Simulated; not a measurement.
# PtTe2: single-point calculation (part 2 of 2)

The same run, continued: PtTe2 (P-3m1, 3 atoms in the cell); DFT r2SCAN+U, scalar-relativistic, plane waves, PAW, Ueff = 1 eV on Pt atom 3 d, spin-polarised; cutoff 500 eV, 6×6×4 k-mesh, Gaussian smearing of 0.05 eV, collinear spins. The structure derives from an entry of the Crystallography Open Database. It belongs to a series of runs on one base structure; here: natural orbitals of the symmetric run, filled by rank.

Geometry of the input (Å; fractional positions):
```
4.0180  0.0000  0.0000
-2.0090  3.4797  0.0000
0.0000  0.0000  5.2120
Te 0.3333  0.6667  0.2500
Te 0.6667  0.3333  0.7500
Pt 0.0000  0.0000  0.0000
```

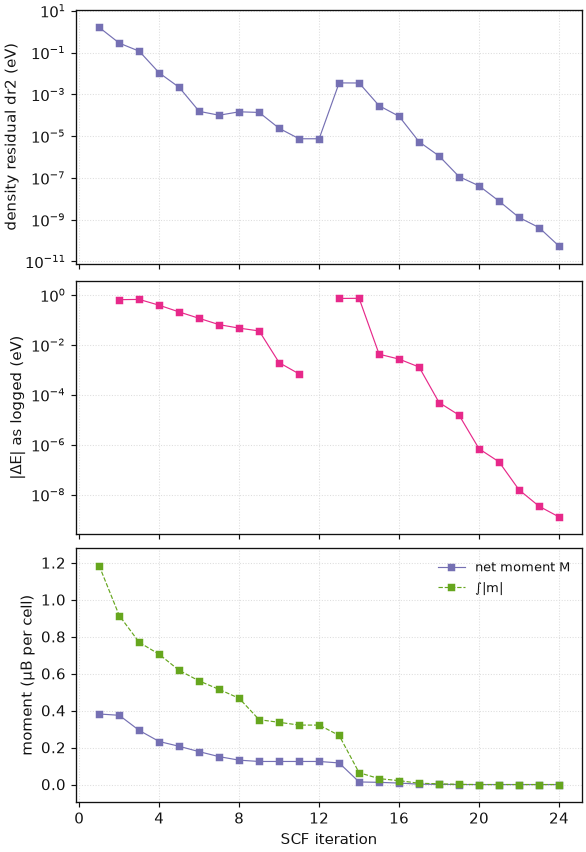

*Convergence of the self-consistent field: density residual dr2, size of the energy change and magnetic moment against the SCF iteration.*

The residual comes down, with one marked jump up, by a factor of about 500, at step 13. The net moment goes from 0.4 to 0.0 μB per cell, and ∫|m| falls to zero.

```
this state was not tested for a lower state beside it, because the mixer in use, unlike msr1, does not test its closes by its own steps (another_mixer; see scf.mixing.algorithm and scf.lower_state_search)
SCF converged after 24 iterations
Magnetization: -0.0000 μB (25.0000 up, 25.0000 down)
Absolute magnetization: 0.0000 μB (∫|ρ↑−ρ↓|, with the PAW one-centre terms)
Spin contamination: 0.0000 ħ² per cell (⟨S²⟩ above its minimum at these occupations)
Per-site moments (μB) at R_I (Å): [(-1.5785499591496513e-6, 1.0975328539957738), (-1.5785499590697346e-6, 1.0975328539957738), (2.2807197460120272e-7, 1.0975328539957738)]
Free energy (F): -26527.216877 eV
Harris-Foulkes:  -26527.216877 eV  (|F-HF|=1.27e-10)
Internal energy: -26527.216139 eV  (E = F + TS)
E sigma→0 (E₀):  -26527.216508 eV
Entropy (-TS):   -0.000738 eV (-0.246 meV/atom)
Fermi energy:    13.906854 eV
--- Per-component energies (eV) ---
  E_band       = -740.538857
  E_kinetic    = 1003.412151
  E_local      = -4562.167897  (includes V_loc(G=0)·N_el)
  E_nonlocal   = -419.567801
  E_hartree    = 2426.271748
  E_xc         = -482.847480
  E_vxc        = -564.700071  (∫ρ·V_xc dr)
  E_hubbard    = 0.415654  (on-site DFT+U / exact-exchange correction)
  E_vhub       = -3.652017  (the Hubbard potential's part of the band-sum identity)
  E_paw        = -18853.652149  (= ΣΔE_a)
  E_vpaw       = -1081.935749  (= ΣTr[D̂ρ^β])
  E_aug_tail   = 0.000093  (compensation charges beyond the density's cutoff)
  E_vtau       = 35.529100  (kinetic-family band-sum trace: ∫τ·v_τ [+ j·A + Jᵃ·Aᵃ] dr)
  E_ewald      = -5639.418675
  E_core_change = 0.338216  (= ΣΔE_core)
  E_smearing   = -0.000738  (= −TS)
  E_closure    = 0.000000  (closes the sum)
  Σ components = -26527.216877   (vs F -26527.216877, Δ=0.00e0)
--- Specified on-site occupations, and those of the state reported ---
  electrons in the specified blocks: 5.9000 specified, 8.9667 found
  site 2 (l=d) ↓: largest change of an orbital's occupation 0.9571; electrons 1.0500 specified, 4.4833 found; spectral distance 1.7247
  site 2 (l=d) ↑: largest change of an orbital's occupation 0.1929; electrons 4.8500 specified, 4.4833 found; spectral distance 0.2730
--- Forces (eV/Å), atoms counted from 1 ---
  atom   1  Te    -0.00000000     0.00000028     0.82433737
  atom   2  Te     0.00000000    -0.00000028    -0.82433737
  atom   3  Pt    -0.00000000     0.00000000     0.00000000
  max |Σ_I F_I| component: 1.58e-30 eV/Å
--- Stress (GPa, compression-positive) ---
        6.050286       0.000000       0.000000
        0.000000       6.050273      -0.000001
        0.000000      -0.000001       6.211122
  P = ⅓ Tr σ = 6.1039 GPa (61.039 kbar)
--- Band table (eV; the first three rows and the last of 94) ---
  k-point 0 ↑: bands = ["-87.4780", "-41.1627", "-41.1627", "-41.0298", "-24.7280", "-24.7280", "-24.7093", "-24.7093", "-24.7088", "-24.7082", "-24.7082", "-24.7049", "-24.6958", "-24.6958", "-0.9665", "2.7766", "6.5526", "7.3424", "7.3425", "9.2961", "9.2961", "10.7110", "13.2096", "13.2096", "15.0258", "15.0258", "15.2903", "16.9505", "18.7599", "20.0799", "20.0799", "23.9179", "24.0340"]
  k-point 1 ↑: bands = ["-87.4780", "-41.1627", "-41.1627", "-41.0298", "-24.7253", "-24.7253", "-24.7105", "-24.7105", "-24.7100", "-24.7100", "-24.7082", "-24.7054", "-24.6956", "-24.6956", "-0.6923", "1.9149", "7.3825", "7.3825", "7.5898", "9.2763", "9.2763", "10.8917", "12.8627", "12.8627", "14.0242", "15.5975", "15.5975", "17.4214", "19.5091", "19.6702", "19.6702", "22.6833", "22.7932"]
  k-point 2 ↑: bands = ["-87.4780", "-41.1627", "-41.1627", "-41.0298", "-24.7208", "-24.7208", "-24.7144", "-24.7144", "-24.7108", "-24.7108", "-24.7072", "-24.7064", "-24.6953", "-24.6953", "-0.2266", "1.0298", "7.4237", "7.4237", "8.5532", "9.2578", "9.2578", "11.5275", "12.4172", "12.5949", "12.5949", "16.1961", "16.1961", "18.2853", "19.1460", "19.1460", "20.1386", "21.3034", "21.6335"]
  k-point 46 ↓: bands = ["-87.4780", "-41.1662", "-41.1643", "-41.0295", "-24.7262", "-24.7196", "-24.7178", "-24.7118", "-24.7091", "-24.7057", "-24.7051", "-24.6996", "-24.6968", "-24.6948", "1.1220", "1.5542", "6.8520", "7.6417", "8.2138", "8.5996", "9.2915", "9.6018", "10.0152", "11.0695", "11.9013", "14.4349", "15.9437", "18.3982", "19.6909", "20.8309", "21.9425", "22.8723", "23.8645"]
Occupation matrices written to [file]
--- Löwdin populations: 3 sites ---
  site symbol       q [e]    m [muB]
     0     Te     15.9671    -0.0000
     1     Te     15.9671    -0.0000
     2     Pt     17.7994     0.0000
  spilling = 0.005329 (of n_electrons = 50.000000)
--- Occupation matrices: 1 shell (run DFT+U table (all-electron-ortho-atomic); ε = 5.37e-4) ---
  Pt2 d_5D: site group D3d (-3m)
  Pt2 d_5D up     Tr n = 4.4833  λ = 0.777 0.777 0.975 0.977 0.977  [2× xz 0.30 Eg(1.00) | z2 1.00 A1g(1.00) | 2× xy 0.30 Eg(1.00)]
  Pt2 d_5D dn     Tr n = 4.4833  λ = 0.777 0.777 0.975 0.977 0.977  [2× yz 0.30 Eg(1.00) | z2 1.00 A1g(1.00) | 2× x2-y2 0.30 Eg(1.00)]
  specified occupation → Pt2 d_5D up: matrix, ‖Δ‖_F = 0.2730, Tr Δ = +0.3667, displaced = 0.2024, d_λ = 0.2730; orbital distance = 0.0000
  specified occupation → Pt2 d_5D dn: matrix, ‖Δ‖_F = 1.7247, Tr Δ = -3.4333, displaced = 1.7167, d_λ = 1.7247; orbital distance = 0.7071
  Tr n, λ and their labels are of the run-group-symmetrised matrices; stabiliser: 24 of 24 elements of G0×{1,Θ} (closed), max defect 4.7e-7 at τ = 1.1e-4
```

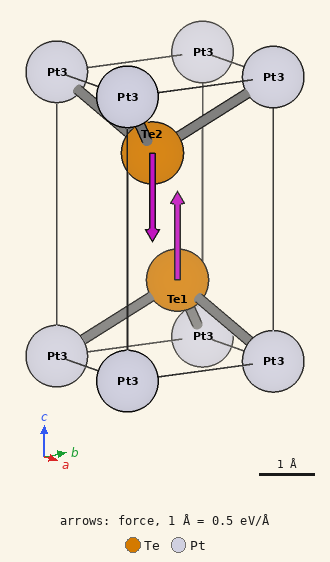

*Forces on the atoms as pink arrows (ball-and-stick view of the cell of the calculation, seen slightly off an axis; atoms are numbered from 1 in the order of the input).*

The largest act on Te1, Te2 (0.82 eV/Å). The geometry is not a stationary point of this energy.

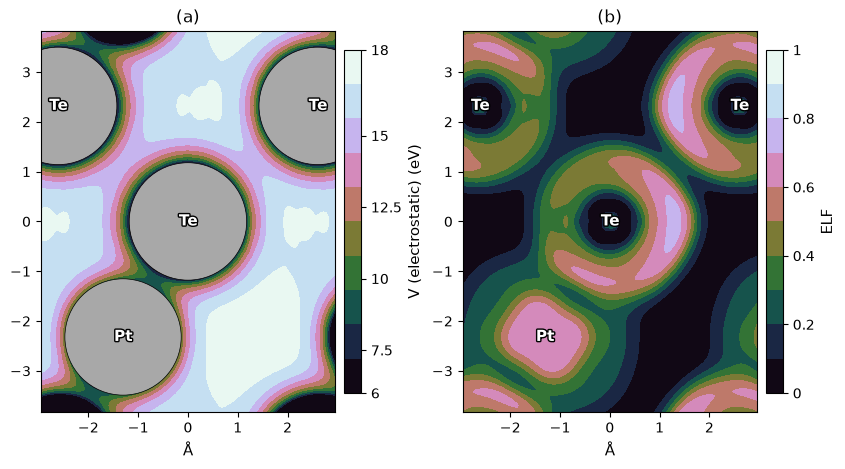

*(a) electrostatic potential energy of an electron; (b) ELF on the (110) plane of the conventional cell. Grey discs, where drawn, cover atomic cores.*

Atoms in the plane: Te and Pt. Te–Pt (2.66 Å): the ELF is about 0.55 at the midpoint. The strong features right at Pt lie inside the PAW spheres (semicore, d or f shells) and say nothing about bonding. Outside the cores the potential energy rises away from the atoms and is highest about 2.6 Å from the nearest atoms; outside the discs it spans about 11 eV, and its zero is arbitrary. The fields are those of the smooth PAW valence density.

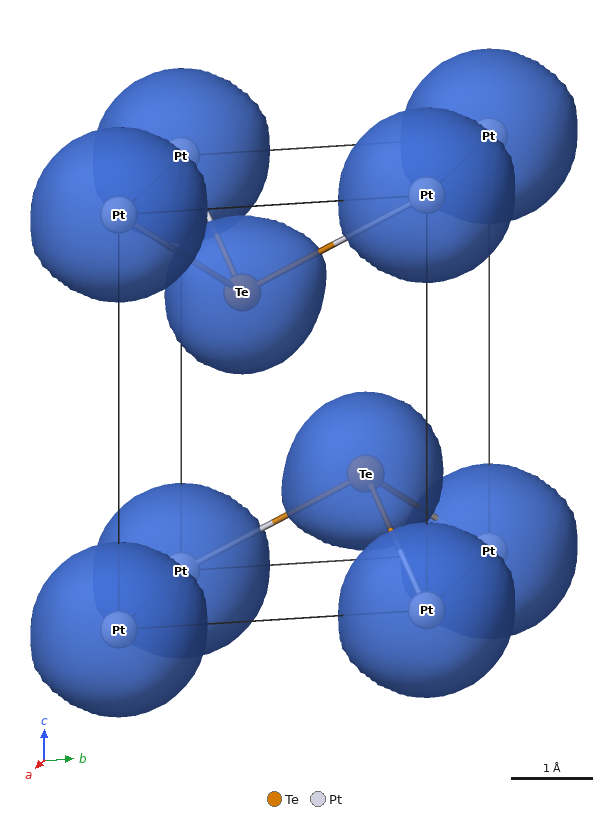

*Isosurface of the valence pseudo-density at 0.6 e/Å³ (blue), seen slightly off an axis. Sticks mark near contacts. The outline is the cell set on symmetry axes.*

At this value the density breaks into separate islands; it holds about 75 % of the electrons treated as valence (semicore included). It is pinched off along the Te–Pt (2.66 Å) contacts. On the grid the lowest density along these lines, outside the cores, is 0.52 e/Å³ (Te–Pt, 2.66 Å).

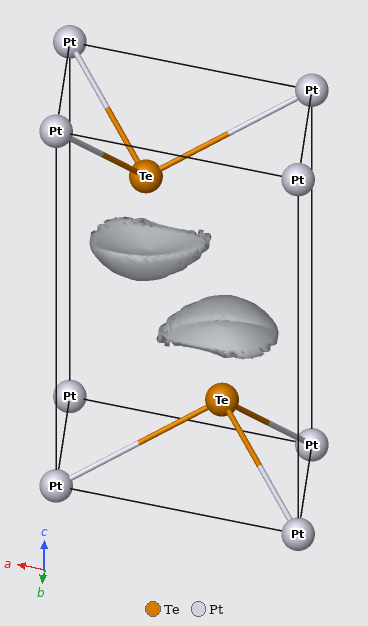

*Isosurface of the ELF at 0.65 (grey), seen at an oblique angle. Core shells and regions of very low density are left out. Sticks mark near contacts. The outline is the cell set on symmetry axes.*

Values along some short contacts: Te–Pt (2.66 Å): the ELF is about 0.55 at the midpoint.

### Key numbers

- outcome: converged
- space group (tolerance 0.01 Å): P-3m1 (164)
- electrons treated: 50
- free energy: −26527.2169 eV
- Fermi energy: 13.907 eV
- gap on the k-point mesh: none (metallic)
- net moment of the cell: 0.00 μB
- integrated absolute moment: 0.00 μB
- pressure: 6.10 GPa
- largest force (length of the vector): 0.824 eV/Å
- wall time: 18 s (CPU time 66 s)
- peak memory: 0.82 GiB

### Notes

Warnings of the run: starting moments were lost or changed; the typed occupations were not kept; no lower state was ruled out; the occupation matrices lower the symmetry. Spin–orbit coupling is left out, which matters for Pt. The cell is under a pressure of 6.1 GPa at this level, so it is not at its volume of zero pressure.

Hardware: 4 threads of Intel Xeon at 2.6 GHz (Ice Lake). The host was shared, and the program was a development build.
